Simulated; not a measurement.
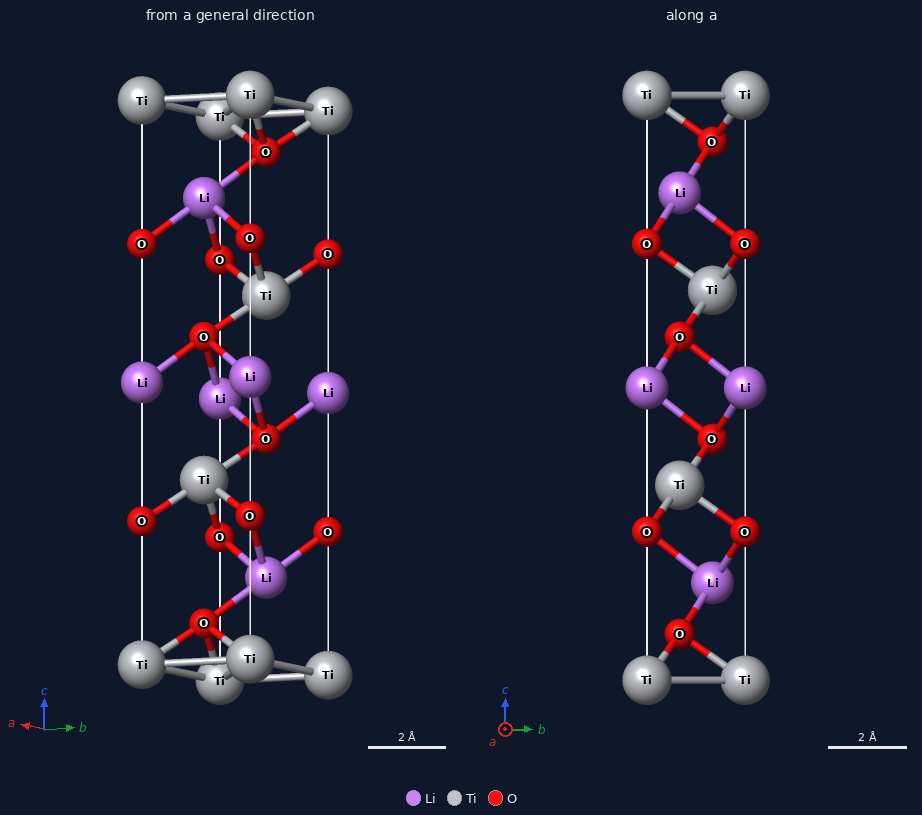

Figure: ball-and-stick view from a general direction and along the a axis. The wireframe shows the conventional unit cell.

Lattice parameters: a = 2.92 Å, b = 2.92 Å, c = 15.04 Å, α = 90.00°, β = 90.00°, γ = 120.00°.

Q: Formula?

A: LiTiO2. The cell holds 3 Li, 3 Ti, 6 O, counting shared atoms by their share.

Q: State the lattice type.

A: Rhombohedral (trigonal R) lattice; the crystal system is trigonal.

Q: Space group?

A: R-3m (No. 166), with Li on 3b, Ti on 3a and O on 6c.

Starting structure: a structure listed in the Materials Project. Earlier steps of the study may have refined or changed the cell and positions. The program was used for an electronic-structure calculation on it.

Timing: the PBE single point behind this (4 atoms in its input) needed 5.2 s on one thread of Intel Xeon Platinum 8259CL (Skylake/Cascade Lake), with a peak memory of 0.38 GiB. The host was shared, and the program was a development build.
